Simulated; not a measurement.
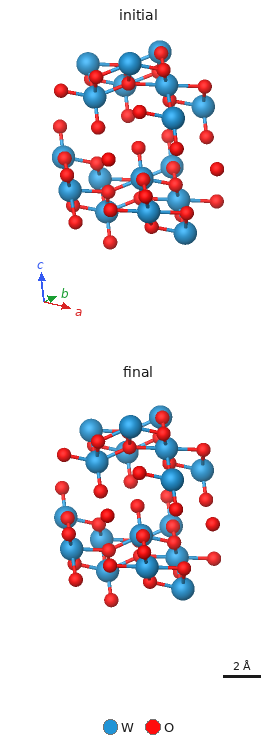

The structure of a crystal of W$_{3}$O$_{8}$ (built on the database type) (coarse preliminary run) before (top) and after (bottom) a relaxation, at one scale.

Style: ball-and-stick. Shown: the atoms within 5.8 Å of the atom that moves most (axes of the cell of the calculation), slightly off an axis.

Case: structure listed in a database for this formula (P-1, No. 2).

The calculation used DFT r2SCAN, scalar-relativistic, plane waves, PAW. (plane-wave cutoff 500 eV; k-point mesh 4 × 4 × 4; occupations gaussian; smearing width 0.1 eV; collinear spin; cell and atoms relaxed; force threshold 0.04 eV/Å; at most 70 steps)

> Summarise the run.

After 4 accepted moves (6 points after the start) the energy has fallen by 0.566 eV per cell of the calculation. Largest force component: 2.1 eV/Å at the start, 0.034 eV/Å at the end. Pressure: −11.99 GPa at the start and 0.03 GPa at the end. The line search rejected the trial step at point 4 of the run, counted from 0. The SCF was repeated once at an unchanged geometry on a basis and grid sized afresh for the cell, which shifted the energy by 12.9 meV per cell of the calculation at most. The largest moves relative to the cell, 0.20 Å, are those of O atoms. By element the largest moves are O 0.20 Å, W 0.08 Å. Cell: a 5.168 → 4.918 Å (−4.8 %), b 5.454 → 5.313 Å (−2.6 %), c 6.953 → 6.670 Å (−4.1 %), α 108.4° → 110.7°, β 94.2° → 91.8°, γ 104.7° → 103.7°. Volume −11.4 %. Near-neighbour distances that change, for instance: O–W 2.052 → 1.965 Å, O–W 2.145 → 2.080 Å, W–W 3.259 → 3.196 Å, O–W 2.054 → 1.996 Å. Bond angles that change, for instance: O–W–O 143.2° → 140.4°. The space group stays P-1 (No. 2). Cost: 19 min on 1 thread of Arm Neoverse V1, on a shared host, peak memory 1.2 GiB.
